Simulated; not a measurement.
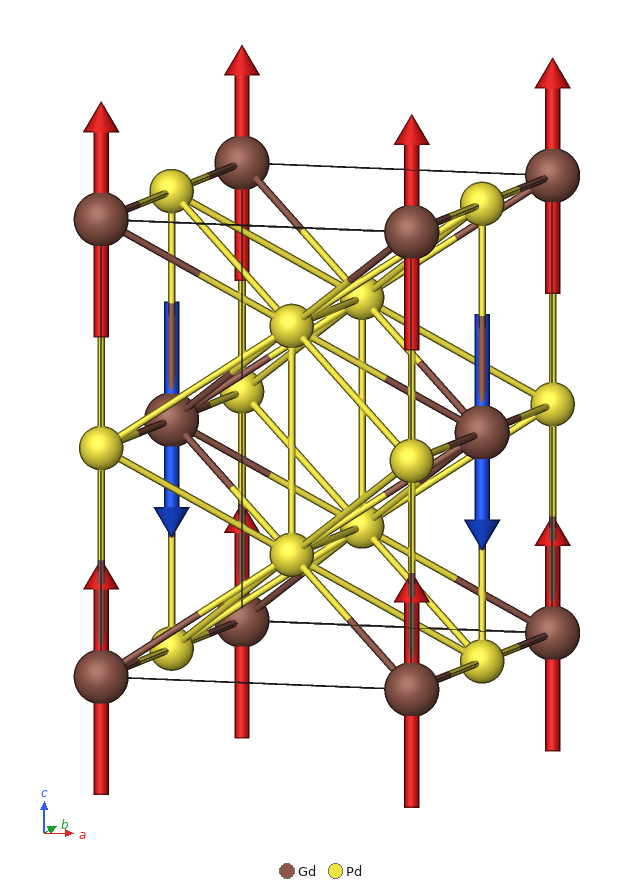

We look at a ball-and-stick model of the crystal slightly off an axis. The box is the cell (the run's own, in a reduced setting); atoms on or close to its faces, edges and corners are drawn wherever they repeat. Arrows are the site magnetic moments above 0.25 μB; longer means larger, and red and blue are up and down (without spin-orbit coupling the axis itself is arbitrary).

This is one of several states within 2 meV/atom of each other for GdPd₃. Computational set-up: unnamed code, DFT, PAW plane waves, PBE+U, a kinetic-energy cutoff of 420 eV, k-points about 0.28 Å⁻¹ apart, Fermi-Dirac smearing of 0.014 eV, U = 4.66 eV and J = 0.75 eV on Gd f, U = 2.03 eV and J = 0.90 eV on Pd d, collinear spins.

Question: What is the magnetic arrangement?

Answer: Antiferromagnetic (within this cell). Site moments: 1 Gd +7.0 μB and 1 Gd −7.0 μB. The net spin moment of the whole cell is 0.0 μB.

Shown is a structure as deposited in the Crystallography Open Database, scaled to 96.6 % of the listed volume, as it stood before any relaxation. An electronic-structure calculation with the program was run on it.

At this level of theory the cell isn't at rest (compressed, at 14 GPa), so its distances can differ from those at equilibrium, the more so the softer the solid, and its magnetic state may change on relaxation.

Cost: the run behind this (8 atoms in its input) took 2.4 min on one thread (processor not recorded). The program was a development build.
